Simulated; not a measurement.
**Single-point calculation, with input and output: Ge24MoH12Cl2O2 (part 3 of 3)**

Ge24MoH12Cl2O2 (slab, 41 atoms in the cell); DFT PBE+D3(BJ), scalar-relativistic, plane waves, PAW, no spin polarisation; cutoff 420 eV, 3×3×1 k-mesh, Gaussian smearing of 0.1 eV. The structure derives from an entry of the Crystallography Open Database. It belongs to a series of runs on one base structure; here: the whole at its places in the relaxed adsorbed structure.

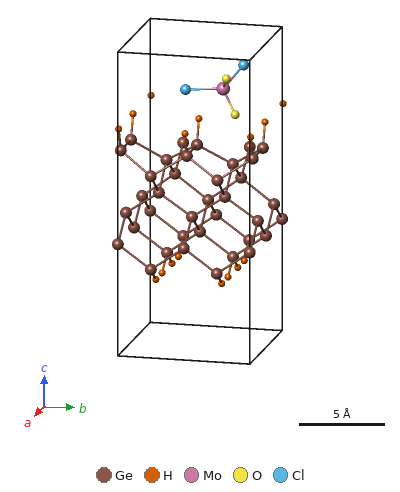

The structure as given in the input (ball-and-stick view of the cell of the calculation, with the vacuum cut short, seen slightly off an axis). An atom can appear more than once, as a periodic image.

Key numbers:

| quantity | value |
| --- | --- |
| outcome | converged |
| electrons treated | 388 |
| free energy | −111524.3977 eV |
| vacuum level above the Fermi level, top face | 4.80 eV |
| vacuum level above the Fermi level, bottom face | 4.55 eV |
| Fermi energy | −0.470 eV |
| gap on the k-point mesh | 0.42 eV |
| work function (upper face) | 4.80 eV |
| largest force (length of the vector) | 0.542 eV/Å |
| hardware | 8 threads of Intel Xeon (Granite Rapids), 32 GiB of memory available, shared host |
| wall time | 24 s (CPU time 3.1 min) |
| peak memory | 8.9 GiB |
